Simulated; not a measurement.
# Two runs on CaO

System: CaO (I4mm, 2 atoms in the cell).
Method of run A: DFT r2SCAN, scalar-relativistic, plane waves, PAW, no spin polarisation.

The structure derives from an entry of the Crystallography Open Database. Text and figures count atoms from 1; the logs count them from 0 in places.

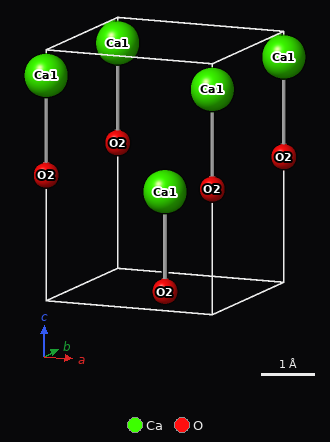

**Figure 1.** The structure as given in the input (ball-and-stick view of the cell 2 times as large as that of the calculation, set on its symmetry axes, seen slightly off an axis; atoms are numbered from 1 in the order of the input). An atom can appear more than once, as a periodic image. Near neighbours in the periodic cell (some may lie outside the picture): Ca has 1 O at 1.95 Å; O has 1 Ca at 1.95 Å.

### Input file, run A
```yaml
crystal:
  lattice:
    - [0.0, 2.449, 2.449]
    - [2.449, 0.0, 2.449]
    - [2.449, 2.449, 0.0]
  atoms:
    - { symbol: Ca, position: [0.1020824826, -0.1020824826, -0.1020824826] }
    - { symbol: O, position: [0.5, 0.5, 0.5] }
basis:
  ecutwfc: 500
kpoints:
  mp_grid: { grid: [8, 8, 8] }
hamiltonian:
  xc: r2scan
scf:
  occupations: { method: gaussian, width: 0.05 }
output:
  forces: true
  stress: true
  eigenvalues: true
```

Command:
```bash
dft run input.yaml --threads 1 --pin off --max-ram 2560MiB --backend cpu --events-out ev --progress --plain --runs-dir out
```

Hardware: 1 thread of Arm Neoverse V1, 24 GiB of memory available, shared host.

### Output, shortened to warnings, some set-up lines, iterations and results (run A)
```
Basis set: ecut = 500 eV, 725 PW (Γ), exchange–correlation on 108×108×108 points (64 copies of the dense FFT grid, shifted against one another)
Symmetry: 8 space group operations
k-points: 59 of 512 (time reversal used)
Initial density: superposition of atomic densities (neutral atoms: chi_scale 0, normalization atom), corrected by the library's trained network
[...]
SCF iter   1: F=—  HF=-2393.399652 eV  |F-HF|=—  |Δ(HF+E_count)|=         —  Δρ=1.10e-2  dr2=4.28e-2  dr2_τ=7.45e-2  ethr=1.77e-3  ⟨swp⟩=6.6  Hψ=5246  notcnv=0
SCF iter   2: F=—  HF=-2393.480051 eV  |F-HF|=—  |Δ(HF+E_count)|=   8.04e-2  Δρ=1.04e-2  dr2=1.99e-2  dr2_τ=4.39e-3  ethr=2.68e-4  ⟨swp⟩=2.7  Hψ=1802  notcnv=0
SCF iter   3: F=—  HF=-2393.475558 eV  |F-HF|=—  |Δ(HF+E_count)|=   4.49e-3  Δρ=2.49e-3  dr2=8.24e-4  dr2_τ=1.05e-4  ethr=1.24e-4  ⟨swp⟩=2.0  Hψ=1122  notcnv=0
SCF iter   4: F=—  HF=-2393.475534 eV  |F-HF|=—  |Δ(HF+E_count)|=   2.42e-5  Δρ=5.20e-4  dr2=2.20e-5  dr2_τ=9.91e-6  ethr=5.15e-6  ⟨swp⟩=2.3  Hψ=1169  notcnv=0
SCF iter   5: F=—  HF=-2393.475543 eV  |F-HF|=—  |Δ(HF+E_count)|=   8.87e-6  Δρ=7.02e-5  dr2=3.56e-7  dr2_τ=1.99e-7  ethr=1.38e-7  ⟨swp⟩=2.0  Hψ=1182  notcnv=0
SCF iter   6: F=-2393.475543 eV  HF=-2393.475543 eV  |F-HF|=2.85e-8  |Δ(HF+E_count)|=   4.71e-7  Δρ=2.06e-5  dr2=3.31e-8  dr2_τ=1.17e-8  ethr=6.25e-10  ⟨swp⟩=5.2  Hψ=3507  …
SCF 1 converged in 6 iterations: F = -2393.475543 eV  dr2 = 3.31e-8
SCF converged after 6 iterations
Free energy (F): -2393.475543 eV
Harris-Foulkes:  -2393.475543 eV  (|F-HF|=2.85e-8)
Internal energy: -2393.475543 eV  (E = F + TS)
E sigma→0 (E₀):  -2393.475543 eV
Fermi energy:    8.723267 eV
--- Per-component energies (eV) ---
  E_band       = -124.442210
  E_kinetic    = 458.708840
  E_local      = -959.005632  (includes V_loc(G=0)·N_el)
  E_nonlocal   = 110.914120
  E_hartree    = 323.775749
  E_xc         = -212.422600
  E_vxc        = -303.155942  (∫ρ·V_xc dr)
  E_paw        = -1023.868629  (= ΣΔE_a)
  E_vpaw       = -98.280255  (= ΣTr[D̂ρ^β])
  E_aug_tail   = 0.001004  (compensation charges beyond the density's cutoff)
  E_vtau       = 18.825227  (kinetic-family band-sum trace: ∫τ·v_τ [+ j·A + Jᵃ·Aᵃ] dr)
  E_ewald      = -1091.325789
  E_core_change = -0.252606  (= ΣΔE_core)
  E_smearing   = -0.000000  (= −TS)
  E_closure    = 0.000000  (closes the sum)
  Σ components = -2393.475543   (vs F -2393.475543, Δ=0.00e0)
--- Forces (eV/Å), atoms counted from 1 ---
  atom   1  Ca     3.53006420     0.00000000     0.00000000
  atom   2  O     -3.53008477    -0.00000000     0.00000000
  max |Σ_I F_I| component: 2.06e-5 eV/Å
--- Stress (GPa, compression-positive) ---
       29.652270       0.000000       0.000000
        0.000000      -6.394318       0.000000
        0.000000       0.000000      -6.394318
  P = ⅓ Tr σ = 5.6212 GPa (56.212 kbar)
```

Run B used a changed input.

### The two runs side by side

```tsv
quantity	run A	run B
outcome	converged	converged
free energy per atom (eV)	−1196.7378	−1196.9822
gap on the mesh (eV)	4.64	4.39
pressure (GPa)	5.62	−4.05
largest force (eV/Å)	3.530	0.865
SCF iterations	6	6
irreducible k-points	59	59
plane waves at Γ	725	725
wall time (shared host)	5.6 s	5.6 s
```

What was changed in the input?

The change (lines with − go, lines with + come):
```diff
-    - { symbol: Ca, position: [0.1020824826, -0.1020824826, -0.1020824826] }
+    - { symbol: Ca, position: [0.0510412413, -0.0510412413, -0.0510412413] }
```

With the same functional and potentials, run B lies 244.4 meV per atom lower. The gap on the mesh goes from 4.64 to 4.39 eV. The pressure goes from 5.62 to −4.05 GPa. The largest force goes from 3.530 to 0.865 eV/Å. The number of SCF iterations is the same.

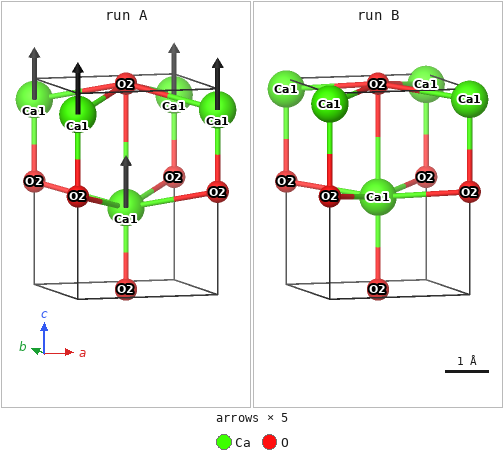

**Figure 2.** The two input geometries at one scale (ball-and-stick view of the cell 2 times as large as that of the calculation, set on its symmetry axes, seen slightly off an axis). The black arrows on the first give the shifts of the atoms relative to the cell, magnified 5 times. The largest move is that of Ca1, 0.25 Å. O stays in place. The cell stays as it was. Among the contacts that change: Ca1–O2 1.949 → 2.199 Å.

### Output, shortened to warnings, some set-up lines, iterations and results (run B)
```
Basis set: ecut = 500 eV, 725 PW (Γ), exchange–correlation on 108×108×108 points (64 copies of the dense FFT grid, shifted against one another)
Symmetry: 8 space group operations
k-points: 59 of 512 (time reversal used)
Initial density: superposition of atomic densities (neutral atoms: chi_scale 0, normalization atom), corrected by the library's trained network
[...]
SCF iter   1: F=—  HF=-2393.897346 eV  |F-HF|=—  |Δ(HF+E_count)|=         —  Δρ=1.12e-2  dr2=4.58e-2  dr2_τ=5.83e-2  ethr=1.77e-3  ⟨swp⟩=6.8  Hψ=5121  notcnv=0
SCF iter   2: F=—  HF=-2393.969550 eV  |F-HF|=—  |Δ(HF+E_count)|=   7.22e-2  Δρ=1.10e-2  dr2=2.24e-2  dr2_τ=4.78e-3  ethr=2.86e-4  ⟨swp⟩=2.1  Hψ=1656  notcnv=0
SCF iter   3: F=—  HF=-2393.964444 eV  |F-HF|=—  |Δ(HF+E_count)|=   5.11e-3  Δρ=2.57e-3  dr2=9.26e-4  dr2_τ=9.76e-5  ethr=1.40e-4  ⟨swp⟩=2.0  Hψ=1115  notcnv=0
SCF iter   4: F=—  HF=-2393.964330 eV  |F-HF|=—  |Δ(HF+E_count)|=   1.14e-4  Δρ=4.28e-4  dr2=1.53e-5  dr2_τ=6.75e-6  ethr=5.79e-6  ⟨swp⟩=2.4  Hψ=1152  notcnv=0
SCF iter   5: F=—  HF=-2393.964338 eV  |F-HF|=—  |Δ(HF+E_count)|=   8.50e-6  Δρ=6.66e-5  dr2=3.34e-7  dr2_τ=1.27e-7  ethr=9.58e-8  ⟨swp⟩=3.0  Hψ=1188  notcnv=0
SCF iter   6: F=-2393.964339 eV  HF=-2393.964339 eV  |F-HF|=5.08e-9  |Δ(HF+E_count)|=   4.81e-7  Δρ=1.22e-5  dr2=1.63e-8  dr2_τ=4.12e-9  ethr=6.25e-10  ⟨swp⟩=5.0  Hψ=3551  …
SCF 1 converged in 6 iterations: F = -2393.964339 eV  dr2 = 1.63e-8
SCF converged after 6 iterations
Free energy (F): -2393.964339 eV
Harris-Foulkes:  -2393.964339 eV  (|F-HF|=5.08e-9)
Internal energy: -2393.964339 eV  (E = F + TS)
E sigma→0 (E₀):  -2393.964339 eV
Fermi energy:    8.777797 eV
--- Per-component energies (eV) ---
  E_band       = -125.281412
  E_kinetic    = 455.742673
  E_local      = -929.190145  (includes V_loc(G=0)·N_el)
  E_nonlocal   = 110.336454
  E_hartree    = 309.590812
  E_xc         = -211.899310
  E_vxc        = -302.277979  (∫ρ·V_xc dr)
  E_paw        = -1023.473523  (= ΣΔE_a)
  E_vpaw       = -97.807991  (= ΣTr[D̂ρ^β])
  E_aug_tail   = 0.000998  (compensation charges beyond the density's cutoff)
  E_vtau       = 18.733713  (kinetic-family band-sum trace: ∫τ·v_τ [+ j·A + Jᵃ·Aᵃ] dr)
  E_ewald      = -1104.819691
  E_core_change = -0.252606  (= ΣΔE_core)
  E_smearing   = -0.000000  (= −TS)
  E_closure    = -0.000000  (closes the sum)
  Σ components = -2393.964339   (vs F -2393.964339, Δ=0.00e0)
--- Forces (eV/Å), atoms counted from 1 ---
  atom   1  Ca     0.86520304     0.00000000     0.00000000
  atom   2  O     -0.86514983    -0.00000000     0.00000000
  max |Σ_I F_I| component: 5.32e-5 eV/Å
--- Stress (GPa, compression-positive) ---
        1.198915       0.000000       0.000000
        0.000000      -6.680043      -0.000000
        0.000000      -0.000000      -6.680043
  P = ⅓ Tr σ = -4.0537 GPa (-40.537 kbar)
```
